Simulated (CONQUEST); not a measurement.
# Converge calculation of TaN

The run: converge calculation of TaN (4 atoms in the cell). Method and program: Kohn-Sham DFT of a periodic cell, PBE, PseudoDojo NC PBE, no spin polarisation (CONQUEST 1.3).

The structure derives from a Materials Project entry. It belongs to a series of runs on one base structure; here: k_mesh = [5, 5, 4].

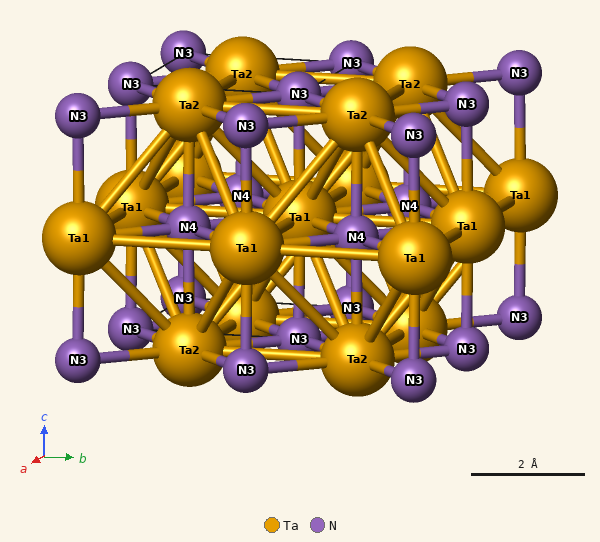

The input geometry (ball-and-stick view of the cell of the calculation, repeated 2 × 2 × 1, seen slightly off an axis; atoms are numbered from 1 in the order of the input). Near neighbours in the crystal (not all of them lie inside the picture): Ta has 6 N at 2.18 to 2.24 Å and 12 Ta at 3.13 Å; N has 6 Ta at 2.18 to 2.24 Å.

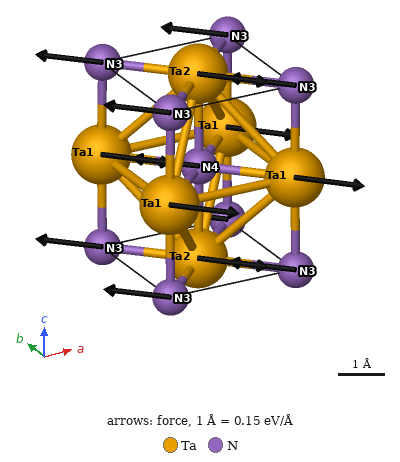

Forces on the atoms as black arrows (ball-and-stick view of the cell of the calculation, seen at an oblique angle; atoms are numbered from 1 in the order of the input). The largest act on Ta1, Ta2 (0.26 eV/Å); N3, N4 (0.24 eV/Å). The geometry is not a stationary point of this energy.

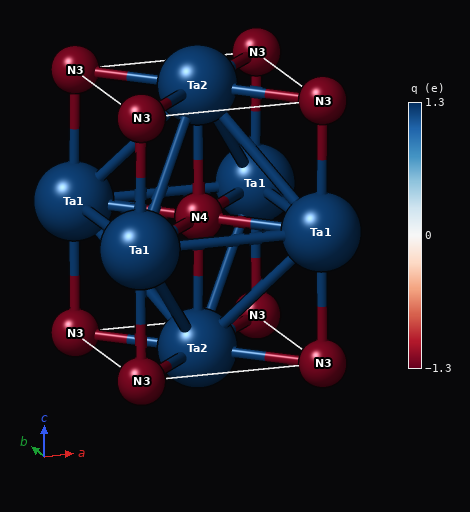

Mulliken charges, as the colour of each atom (ball-and-stick view of the cell of the calculation, seen slightly off an axis; atoms are numbered from 1 in the order of the input). By element: Ta +1.21 and N −1.21 e.

The input that produced these results follows, with the program's output.

Input:
```
IO.Title TaN
IO.Coordinates coords.dat
IO.FractionalAtomicCoords T
IO.Iprint 2
IO.Iprint_init 1
General.NumberOfSpecies 2
General.PseudopotentialType hamann
AtomMove.TypeOfRun static
AtomMove.FullStress T
Grid.GridCutoff 150
DM.SolutionMethod diagon
Diag.MPMesh T
Diag.GammaCentred T
Diag.MPMeshX 5
Diag.MPMeshY 5
Diag.MPMeshZ 4
Diag.kT 0.00183747
minE.SCTolerance 1e-6
SC.MaxIters 100
IO.AtomChargeOutput T
%block ChemicalSpeciesLabel
1 180.950 Ta
2 14.010 N
%endblock
```

Launch command:
```bash
OMP_NUM_THREADS=1 Conquest
```

The program's output:
```
Simulation cell dimensions:     5.9097 a0 x     5.9097 a0 x     8.3576 a0

      Atomic coordinates (a0)
         Atom         X         Y         Z  Species
            1    0.0008    5.9025    4.1809        1
            2    2.9557    2.9476    0.0021        1
            3    0.0325    5.8601    0.0060        2
            4    2.9874    2.9053    4.1848        2

         Monkhorst-Pack mesh:   5 x   5 x   4 gamma-centred
        This calculation includes non-local pseudopotentials,
         with a maximum core radius of      7.79231071

    Job title: TaN
    Job to be run: static calculation

    Ground state search:
      Support functions represented with PAO basis
      1:1 PAO to SF mapping
      Non-spin-polarised electrons
      Solving for the K matrix using diagonalisation
      Using Fermi-Dirac smearing

    Integration grid size:     36 x   36 x   48

    Integration grid spacing:  0.164 a0 x 0.164 a0 x 0.174 a0

    Number of species:  2
    --------------------------------------------------------
    |   #  mass (au)  Charge (e)  SF Rad (a0)  NSF  Label  |
    --------------------------------------------------------
    |   1    180.950      13.000        8.009   19  Ta     |
    |   2     14.010       5.000        5.746   13  N      |
    --------------------------------------------------------
          SCF tolerance:                 0.00000100
          SCF iterations:               100

    The functional used will be GGA PBE96

           radial cut-off to be used is taken to be max PAO cut-off radius for this species:    7.792311

           greatest ang. mom. for making density from PAOs:  2

           radial cut-off to be used is taken to be max PAO cut-off radius for this species:    5.483972

           greatest ang. mom. for making density from PAOs:  2
    Minimum blocs/proc is      972. Maximum blocs/proc is      972
    set_atom_dens: In set_atomic_density, electrons :      36.000000000000
 matrix_size & matrix_size_padH =           64          64

    Screened ion int: energy:    -104.422015346151 Ha

    new_SC_potl: Starting.  Tolerance:  0.10000E-05

    PulayMixSC: Starting Pulay mixing, A_up =  0.500 A_dn =  0.500
    PulayMixSC: Spin non-polarised calculation.
          Harris-Foulkes Energy            :      -151.153663872353036 Ha
          GroundState Energy (E-(1/2)TS)   :      -151.153838675817440 Ha
          Free Energy (E-TS)               :      -151.154013479281872 Ha
          DFT Total Energy                 :      -150.776941560886655 Ha
          Total number of electrons        :        35.999999999999957
    PulayMixSC: Pulay iteration     1 residual:              0.74153E-02
          Harris-Foulkes Energy            :      -151.087215229001657 Ha
          GroundState Energy (E-(1/2)TS)   :      -151.087638994149529 Ha
          Free Energy (E-TS)               :      -151.088062759297401 Ha
          DFT Total Energy                 :      -150.895974241517990 Ha
          Total number of electrons        :        36.000000260490552
    PulayMixSC: Pulay iteration     2 residual:              0.60353E-02
          Harris-Foulkes Energy            :      -151.035299603341912 Ha
          GroundState Energy (E-(1/2)TS)   :      -151.035605471384031 Ha
          Free Energy (E-TS)               :      -151.035911339426121 Ha
          DFT Total Energy                 :      -151.034832818822963 Ha
          Total number of electrons        :        36.000001571018423
    PulayMixSC: Pulay iteration     3 residual:              0.83824E-03
          Harris-Foulkes Energy            :      -151.035528588998147 Ha
          GroundState Energy (E-(1/2)TS)   :      -151.035865677787740 Ha
          Free Energy (E-TS)               :      -151.036202766577304 Ha
          DFT Total Energy                 :      -151.033481369458684 Ha
          Total number of electrons        :        36.000005933828199
    PulayMixSC: Pulay iteration     4 residual:              0.51691E-03
          Harris-Foulkes Energy            :      -151.034925068095760 Ha
          GroundState Energy (E-(1/2)TS)   :      -151.035243785867038 Ha
          Free Energy (E-TS)               :      -151.035562503638317 Ha
          DFT Total Energy                 :      -151.034913181756963 Ha
          Total number of electrons        :        36.000004545849215
    PulayMixSC: Pulay iteration     5 residual:              0.41964E-04
          Harris-Foulkes Energy            :      -151.034922137570334 Ha
          GroundState Energy (E-(1/2)TS)   :      -151.035239942861836 Ha
          Free Energy (E-TS)               :      -151.035557748153309 Ha
          DFT Total Energy                 :      -151.034920154590338 Ha
          Total number of electrons        :        36.000003378173069
    PulayMixSC: Pulay iteration     6 residual:              0.16488E-04
          Harris-Foulkes Energy            :      -151.034922160374947 Ha
          GroundState Energy (E-(1/2)TS)   :      -151.035239391024135 Ha
          Free Energy (E-TS)               :      -151.035556621673294 Ha
          DFT Total Energy                 :      -151.034922141408828 Ha
          Total number of electrons        :        36.000004642373675
    PulayMixSC: Pulay iteration     7 residual:              0.20452E-05
          Harris-Foulkes Energy            :      -151.034922711552213 Ha
          GroundState Energy (E-(1/2)TS)   :      -151.035239862828632 Ha
          Free Energy (E-TS)               :      -151.035557014105052 Ha
          DFT Total Energy                 :      -151.034922711460752 Ha
          Total number of electrons        :        36.000003271885298
    PulayMixSC: Pulay iteration     8 residual:              0.11878E-06
    PulayMixSC: Reached SCF tolerance of  0.11878E-06 after      8 iterations
      | Number of electrons      =        36.000003
      |* band energy as 2Tr[K.H] =       -38.459748124431826 Ha
      |  screened ion-ion energy =      -104.422015346150971 Ha
      |  Ha correction           =         0.342755618526299 Ha
      |  XC correction           =        -8.495917741685368 Ha
      | GS Energy as E-(1/2)TS   =      -151.035239862828632 Ha
      | Free Energy as E-TS      =      -151.035557014105052 Ha
      |* Harris-Foulkes energy   =      -151.034922711552213 Ha
      |* DFT total energy        =      -151.034922711460752 Ha
      |  estimated accuracy      =        -0.000000000091461 Ha

    force: Forces on atoms (Ha/a0)
    force:  Atom   X              Y              Z
    force:     1   0.0029411132  -0.0040365575   0.0003163272
    force:     2   0.0029411132  -0.0040365575   0.0003163272
    force:     3  -0.0029331647   0.0036806053  -0.0002459250
    force:     4  -0.0029331647   0.0036806053  -0.0002459250

    force: Maximum force :        0.00403656(Ha/a0) on atom         2 in y direction
    force: Force Residual:        0.00486080 Ha/a0
    force: Total stress:         -0.70442230     0.29425428    -0.00992581 GPa
                             0.29425428    -0.53243614    -0.01335253
                            -0.00992581    -0.01335253    -0.10790353
    force: Average pressure:      0.44825399 GPa

    force: Finished force
    get_E_and_F: Change in energy during last step of electronic optimisation: -0.55118E-06

    BIBLIOGRAPHY: Please consider citing the following references in the conquest.bib file

    CONQUEST:         Bowler2002pt, Miyazaki2004, Nakata2020
    Basis:            Bowler2019
    DM:               Bowler:2006xr
    Pseudopotentials: Hamann2013, Bowler2019
    XC functional:    Perdew1996
```

File coords.dat:
```
    5.9097083407     0.0000000000     0.0000000000
    0.0000000000     5.9097083407     0.0000000000
    0.0000000000     0.0000000000     8.3575896862
4
  0.0001360000   0.9987750000   0.5002560000 1 T T T
  0.5001360000   0.4987750000   0.0002560000 1 T T T
  0.0055065000   0.9916125000   0.0007195000 2 T T T
  0.5055065000   0.4916125000   0.5007195000 2 T T T
```

Key numbers:

```json
{"quantity": "outcome", "value": "converged"}
{"quantity": "space group (tolerance 0.01 Å)", "value": "I4mm (107)"}
{"quantity": "electrons treated", "value": "36"}
{"quantity": "free energy", "value": "−4109.8869 eV"}
{"quantity": "Fermi energy of the self-consistent step", "value": "−4.771 eV"}
{"quantity": "gap on the k-point mesh", "value": "none (metallic)"}
{"quantity": "pressure", "value": "0.45 GPa"}
{"quantity": "largest force (length of the vector)", "value": "0.257 eV/Å"}
{"quantity": "hardware", "value": "1 thread of AMD EPYC (Zen 3), 24 GiB of memory available, shared host"}
{"quantity": "wall time", "value": "84 s"}
{"quantity": "peak memory", "value": "0.89 GiB"}
```

Remarks:

Spin–orbit coupling is left out, which matters for Ta.
